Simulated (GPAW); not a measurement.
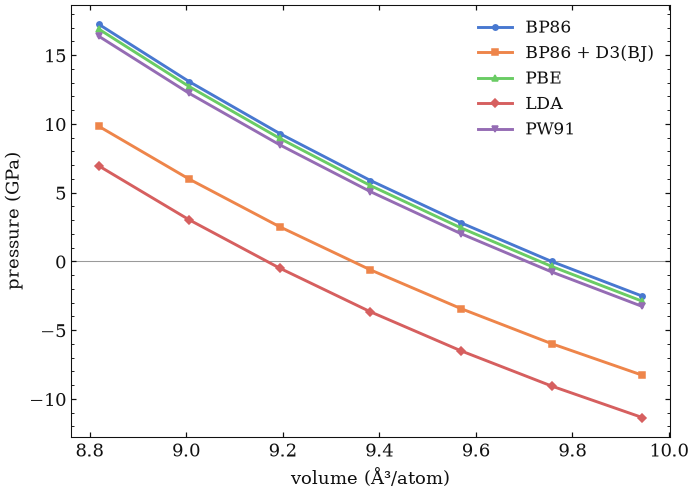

The plot gives the computed pressure against volume, with one curve for each functional, for MgO₂ (space group Pa-3).

How it was computed, with GPAW 26.7.0: PAW DFT in plane waves, on a grid or in atomic orbitals, no spin polarisation; energies at scaled volumes of the given cell, shape and fractions fixed, counted from the fit's minimum, third-order Birch-Murnaghan fit. All runs: no spin polarisation.

k mesh 4×4×4; occupations Fermi–Dirac; smearing width 0.05 eV; wave cutoff 800 eV.

Settings that differ: BP86: potentials PAW-data-sets-made-by gpaw-setup-for-the-functional; BP86 + D3(BJ): potentials PAW-data-sets-made-by gpaw-setup-for-the-functional; PBE: potentials GPAW-PAW-data-sets-(gpaw-data-1.2.1); LDA: potentials GPAW-PAW-data-sets-(gpaw-data 1.2.1),-other-valence; PW91: potentials PAW-data-sets-made-by gpaw-setup-for-the-functional.

Tabulate the plotted points.

BP86:
```csv
volume (Å³/atom),pressure (GPa)
8.8189,17.26
9.0065,13.08
9.1942,9.30
9.3818,5.89
9.5694,2.81
9.7571,0.00
9.9447,-2.52
```

BP86 + D3(BJ):
```csv
volume (Å³/atom),pressure (GPa)
8.8189,9.84
9.0065,5.99
9.1942,2.52
9.3818,-0.61
9.5694,-3.43
9.7571,-5.98
9.9447,-8.27
```

PBE:
```csv
volume (Å³/atom),pressure (GPa)
8.8189,16.91
9.0065,12.72
9.1942,8.95
9.3818,5.52
9.5694,2.44
9.7571,-0.36
9.9447,-2.89
```

LDA:
```csv
volume (Å³/atom),pressure (GPa)
8.8189,6.96
9.0065,3.03
9.1942,-0.49
9.3818,-3.66
9.5694,-6.50
9.7571,-9.06
9.9447,-11.35
```

PW91:
```csv
volume (Å³/atom),pressure (GPa)
8.8189,16.39
9.0065,12.23
9.1942,8.48
9.3818,5.08
9.5694,2.02
9.7571,-0.76
9.9447,-3.27
```

Note: coarse k mesh; the atomic fractions, and in a volume scan the shape, are frozen while scaling, which makes layered, chain and framework solids too stiff.

Wall time of the runs with 12 atoms in the input: BP86 equation of state, 4.2 min; LDA equation of state, 5.1 min; PW91 equation of state, 6.1 min; PBE equation of state, 7.6 min; BP86+D3(BJ) equation of state, 13 min. They ran on one thread of various AMD EPYC, Arm Neoverse and Intel Xeon processors. This isn't a like-for-like benchmark. The hosts were shared with other jobs, which can slow a run.
